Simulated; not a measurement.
# Al2O3: 6 runs along one coordinate

System: Al2O3 (P-6m2, 5 atoms in the cell).
Method: DFT PBE+D3(BJ), scalar-relativistic, plane waves, PAW, PAW set soft_1, no spin polarisation.

The 6 runs differ only in the geometry, by a shift of atoms along one path in a fixed cell. The shift s is measured from run 4: O3 moves along the Cartesian direction (0.00, 0.00, −1.00), and O5 with it in fixed proportion. The structure derives from a Materials Project entry.

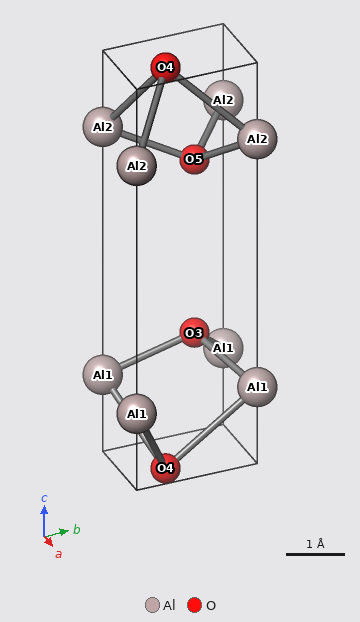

Figure 1. The structure of run 4 (ball-and-stick view of the cell of the calculation, seen slightly off an axis; atoms are numbered from 1 in the order of the input).

### Input of run 4
```yaml
crystal:
  lattice:
    - [2.8414820084, 0.0, 0.0]
    - [-1.4207410042, 2.4607956037, 0.0]
    - [0.0, 0.0, 7.2308043812]
  atoms:
    - { symbol: Al, position: [0.0, 0.0, 0.1907358529] }
    - { symbol: Al, position: [0.0, 0.0, 0.8092641471] }
    - { symbol: O, position: [0.3333333333, 0.6666666667, 0.2840924954] }
    - { symbol: O, position: [0.6666666667, 0.3333333333, 0.0] }
    - { symbol: O, position: [0.3333333333, 0.6666666667, 0.7159075046] }
basis:
  ecutwfc: 520.0
kpoints:
  mp_grid: { grid: [9, 9, 4] }
hamiltonian:
  xc: pbe
  pseudopotentials: { kind: paw, paw: { folder: soft_1 } }
  dispersion: d3bj
scf:
  occupations: { method: gaussian, width: 0.05 }
output:
  forces: true
  stress: true
  eigenvalues: true
```

Command:
```bash
dft run input.yaml --threads 1 --pin off --max-ram 2048MiB --backend cpu --events-out ev --progress --plain --runs-dir out
```

Lattice vectors (Å) and fractional positions of run 4:
```
   2.841482    0.000000    0.000000
  -1.420741    2.460796    0.000000
   0.000000    0.000000    7.230804
Al  0.000000  0.000000  0.190736
Al  0.000000  0.000000  0.809264
O   0.333333  0.666667  0.284092
O   0.666667  0.333333  0.000000
O   0.333333  0.666667  0.715908
```

Run 5 differs from it as follows:
```diff
-    - { symbol: O, position: [0.3333333333, 0.6666666667, 0.2840924954] }
+    - { symbol: O, position: [0.3333333333, 0.6666666667, 0.2703868429] }
-    - { symbol: O, position: [0.3333333333, 0.6666666667, 0.7159075046] }
+    - { symbol: O, position: [0.3333333333, 0.6666666667, 0.7296131571] }
```

### Results, with one run withheld

| run | shift s of O3 (Å) | free energy per atom, from the lowest run given (meV) | pressure (GPa) | gap on the mesh (eV) | force along the path (eV/Å) |
| --- | --- | --- | --- | --- | --- |
| 1 | −0.1487 | 61.27 | −5.20 | 3.95 | 4.720 |
| 2 | −0.0991 | 23.11 | −2.02 | 4.28 | 2.971 |
| 3 | −0.0496 | 2.54 | 1.50 | 4.57 | 1.172 |
| 4 | 0.0000 | 0.00 | 5.32 | 4.82 | −0.665 |
| 5 | 0.0991 | ? | ? | ? | ? |
| 6 | 0.1487 | 102.26 | 18.29 | 5.08 | −6.190 |

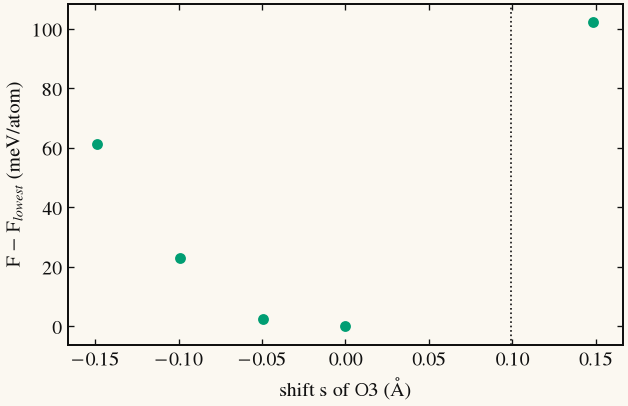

Figure 2. Free energy per atom of the runs given; the dotted line marks run 5.

What should run 5 give?

A cubic polynomial in the coordinate, fitted to the 5 runs given, misses them by at most 0.04 meV per atom. With x = s + 0.0297, it reads F = −0.63034 − 88.684 x + 3668 x² + 347.53 x³ (meV per atom). At run 5 it gives 49.54 meV per atom, and the run itself gives 49.91. The slope of the fit gives a force −dF/ds of −4.367 eV/Å along the path (summed over the atoms that move), and the printed forces give −4.369 eV/Å. The fit has its minimum at s = −0.0176 Å. The gap on the mesh lies between 3.95 eV (run 1) and 5.09 eV (run 5); run 5 has 5.09 eV. These are gaps of this functional on this mesh, which can miss the band edges; they aren't the measured gap.

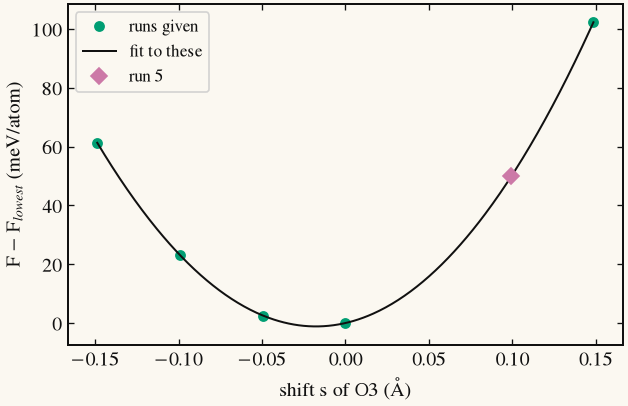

Figure 3. The fit and the withheld run.

### Output, shortened to warnings, some set-up lines, iterations and results (run 5)
```
Basis set: ecut = 520 eV, 1359 PW (Γ), exchange–correlation on 48×48×108 points (8 copies of the dense FFT grid, shifted against one another)
Symmetry: 12 space group operations
k-points: 36 of 324 (time reversal used)
Initial density: superposition of atomic densities (chi_scale 0.1, normalization cell, long waves kept (reshape's long-wave potential 0.06 eV rms))
[...]
SCF iter   1: F=—  HF=-2787.053466 eV  |F-HF|=—  |Δ(HF+E_count)|=         —  Δρ=1.34e-1  dr2=8.78e0  ethr=3.10e-3  ⟨swp⟩=6.2  Hψ=3676  notcnv=0
SCF iter   2: F=—  HF=-2784.774091 eV  |F-HF|=—  |Δ(HF+E_count)|=    2.28e0  Δρ=6.90e-2  dr2=1.03e0  ethr=3.10e-3  ⟨swp⟩=3.4  Hψ=1871  notcnv=0  defer=36
SCF iter   3: F=—  HF=-2784.493760 eV  |F-HF|=—  |Δ(HF+E_count)|=   2.80e-1  Δρ=1.96e-2  dr2=1.02e-1  ethr=3.10e-3  ⟨swp⟩=2.4  Hψ=1297  notcnv=0
SCF iter   4: F=—  HF=-2784.504014 eV  |F-HF|=—  |Δ(HF+E_count)|=   1.03e-2  Δρ=7.66e-3  dr2=3.74e-2  ethr=4.26e-4  ⟨swp⟩=3.6  Hψ=1175  notcnv=0
SCF iter   5: F=—  HF=-2784.495046 eV  |F-HF|=—  |Δ(HF+E_count)|=   8.97e-3  Δρ=1.81e-3  dr2=1.05e-3  ethr=1.56e-4  ⟨swp⟩=2.8  Hψ=1234  notcnv=0
SCF iter   6: F=—  HF=-2784.494900 eV  |F-HF|=—  |Δ(HF+E_count)|=   1.47e-4  Δρ=4.67e-4  dr2=4.30e-5  ethr=4.38e-6  ⟨swp⟩=2.2  Hψ=905  notcnv=0
SCF iter   7: F=—  HF=-2784.494903 eV  |F-HF|=—  |Δ(HF+E_count)|=   3.78e-6  Δρ=7.85e-5  dr2=1.48e-6  ethr=1.79e-7  ⟨swp⟩=2.2  Hψ=983  notcnv=0
SCF iter   8: F=-2784.494905 eV  HF=-2784.494905 eV  |F-HF|=4.76e-8  |Δ(HF+E_count)|=   1.33e-6  Δρ=1.51e-5  dr2=4.37e-8  ethr=4.17e-10  ⟨swp⟩=5.0  Hψ=3493  notcnv=0
SCF 1 converged in 8 iterations: F = -2784.494905 eV  dr2 = 4.37e-8
SCF converged after 8 iterations
Free energy (F): -2784.494905 eV
Harris-Foulkes:  -2784.494905 eV  (|F-HF|=4.76e-8)
Internal energy: -2784.494905 eV  (E = F + TS)
E sigma→0 (E₀):  -2784.494905 eV
Fermi energy:    8.015831 eV
--- Per-component energies (eV) ---
  E_band       = -26.579383
  E_kinetic    = 572.472234
  E_local      = -1441.880338  (includes V_loc(G=0)·N_el)
  E_nonlocal   = 177.878623
  E_hartree    = 573.152636
  E_xc         = -296.278608
  E_vxc        = -340.525465  (∫ρ·V_xc dr)
  E_paw        = -1430.220166  (= ΣΔE_a)
  E_vpaw       = -140.829030  (= ΣTr[D̂ρ^β])
  E_aug_tail   = 0.000639  (compensation charges beyond the density's cutoff)
  E_ewald      = -938.618209
  E_disp       = -1.001717  (pairwise vdW)
  E_smearing   = -0.000000  (= −TS)
  E_closure    = -0.000000  (closes the sum)
  Σ components = -2784.494905   (vs F -2784.494905, Δ=0.00e0)
--- Forces (eV/Å), atoms counted from 1 ---
  atom   1  Al    -0.00000000     0.00000000    -1.74037757
  atom   2  Al    -0.00000000     0.00000000     1.74037757
  atom   3  O     -0.00000000    -0.00000000     2.18429881
  atom   4  O     -0.00000000     0.00000000    -0.00000000
  atom   5  O      0.00000000    -0.00000000    -2.18429881
  max |Σ_I F_I| component: 4.44e-16 eV/Å
--- Stress (GPa, compression-positive) ---
       15.108988      -0.000000      -0.000000
       -0.000000      15.108988       0.000000
       -0.000000       0.000000      11.036994
  P = ⅓ Tr σ = 13.7517 GPa (137.517 kbar)
```

Time and hardware: 6 timed runs behind this (PBE+D3(BJ) single point; inputs of 5 atoms) took 7.7 to 8.8 s of wall time each (median 7.9 s), on one thread of Arm Neoverse N1. The hosts were shared with other jobs. The program was a development build.
